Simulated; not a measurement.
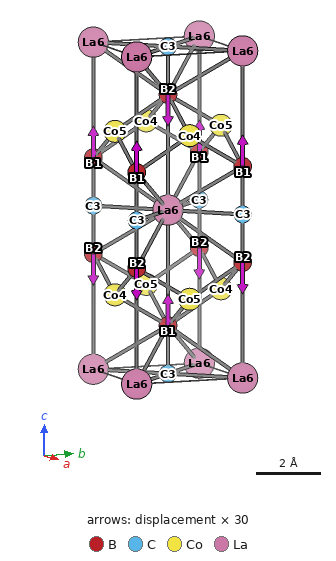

This is a relaxation of solid LaCo$_{2}$B$_{2}$C (set up in I4/mmm). The starting structure is drawn; purple arrows show the displacements (the part carried along by the change of the cell is left out), magnified 30 times.

Style: ball-and-stick. Shown: the conventional cell (2 times the calculation's cell), slightly off an axis. Lengths and directions refer to the drawn axes.

Method: DFT PBE, scalar-relativistic, plane waves, PAW. Set-up: plane-wave cutoff 420 eV; k-point mesh 12 × 12 × 12; occupations gaussian; smearing width 0.05 eV; collinear spin; cell and atoms relaxed; force threshold 0.01 eV/Å; at most 50 steps.

### Which element moves most?

Boron: up to 0.034 Å, against 0.000 Å for lanthanum.

### What did the optimiser do to the structure, and how much energy did it gain?

After 4 accepted moves (6 points after the start) the energy has fallen by 0.147 eV per cell of the calculation. The largest force component goes from 0.034 to 0.0022 eV/Å. Pressure: 7.09 GPa at the start and 0.01 GPa at the end. The SCF was repeated twice at an unchanged geometry on a basis and grid sized afresh for the cell, which shifted the energy by 4.8 meV per cell of the calculation at most. The largest moves relative to the cell, 0.034 Å, are those of B1 and B2. B1 goes along +c. La and Co and C stay in place. The drawn cell changes as follows: a = b 3.600 → 3.719 Å (+3.3 %), c 10.388 → 10.063 Å (−3.1 %); the volume changes by +3.4 %. Near-neighbour distances that change, for instance: B1–La6 3.668 → 3.519 Å, La6–La6 3.600 → 3.719 Å, C3–La6 2.545 → 2.630 Å, B1–La6 (another image) 2.968 → 3.033 Å. Among the angles between lasting bonds that change: B1–Co5–B1 118.5° → 123.3°, B1–Co5–B2 105.2° → 103.0°. The space group stays I4/mmm (No. 139).

Timing: the PBE cell relaxation behind this (6 atoms in its input) needed 54 s of wall time on 8 threads of Arm Neoverse V2, with a peak memory of 0.92 GiB. Command: `dft run input.yaml --threads 8 --pin off --max-ram 14336MiB --backend cpu --events-out ev --progress --plain --runs-dir out`. The host was shared with other jobs. The program was a development build.
